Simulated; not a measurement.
```
Si
1.0
     3.82312    0.00000    0.00000
     0.00000   10.69533    0.00000
     0.00000    0.00000   12.65385
Si
24
Direct
  0.00000 0.24296 0.44510
  0.50000 0.74296 0.44510
  0.00000 0.75704 0.55490
  0.50000 0.25704 0.55490
  0.00000 0.24296 0.05490
  0.50000 0.74296 0.05490
  0.00000 0.75704 0.94510
  0.50000 0.25704 0.94510
  0.00000 0.57131 0.65722
  0.50000 0.07131 0.65722
  0.00000 0.42869 0.34278
  0.50000 0.92869 0.34278
  0.00000 0.57131 0.84278
  0.50000 0.07131 0.84278
  0.00000 0.42869 0.15722
  0.50000 0.92869 0.15722
  0.00000 0.02878 0.40937
  0.50000 0.52878 0.40937
  0.00000 0.97122 0.59063
  0.50000 0.47122 0.59063
  0.00000 0.02878 0.09063
  0.50000 0.52878 0.09063
  0.00000 0.97122 0.90937
  0.50000 0.47122 0.90937
```

Space group Cmcm; a cell that goes back to a database of computed crystals (as listed there, or changed since), not necessarily the ambient phase; PAW files of the earlier set (soft_1).

Computed with DFT PBEsol, scalar-relativistic, plane waves, PAW.

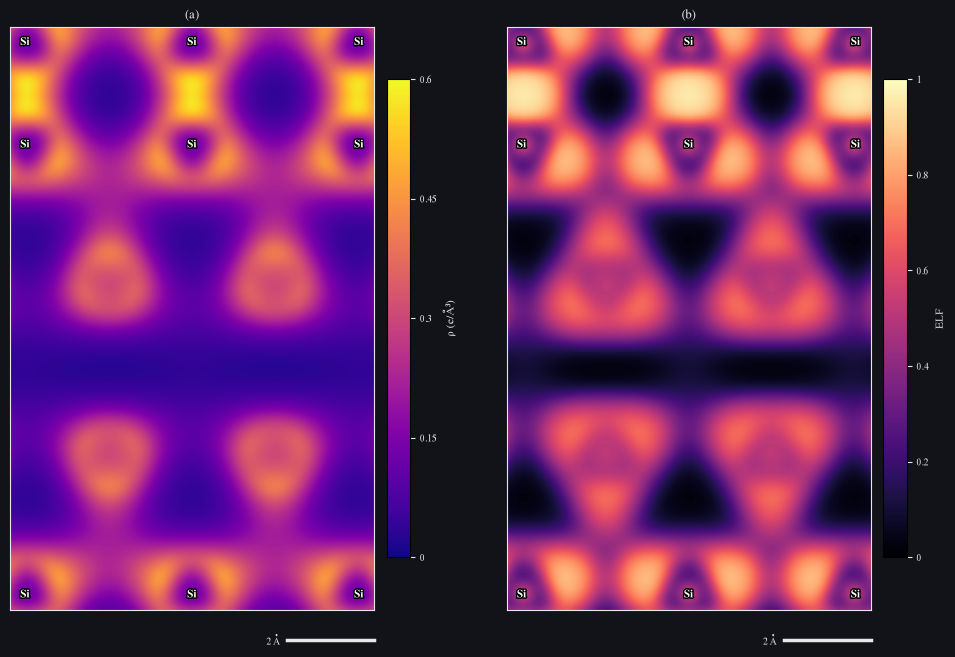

Si. (a) valence electron density; (b) ELF on the (010) plane of the conventional cell.

The density is the valence pseudo-density of a PAW calculation; it isn't the true density close to the nuclei.

What do the fields say about this system?

The plane passes through Si nuclei. Atoms just off the plane (Si, 0.5 Å away) can leave unmarked features too. Si–Si (2.35 Å): the density is about 0.57 e/Å³ at the midpoint; the ELF peaks at about 0.95 between the atoms: a shared electron pair. Between the atoms the lowest density in this plane is 0.03 e/Å³.

Does the calculation make it a metal, or give it a gap?

It is gapped, with a Kohn–Sham gap of 0.40 eV at the computed k-points, an upper bound to the gap of this method.

Time and hardware: the PBEsol single point behind this (12 atoms in its input) took 19 s on 4 threads of Arm Neoverse V1, with a peak memory of 0.99 GiB. Command: `dft run input.yaml --threads 4 --pin off --max-ram 8192MiB --backend cpu --events-out ev --progress --plain --runs-dir out`. The host was shared, and the program was a development build.
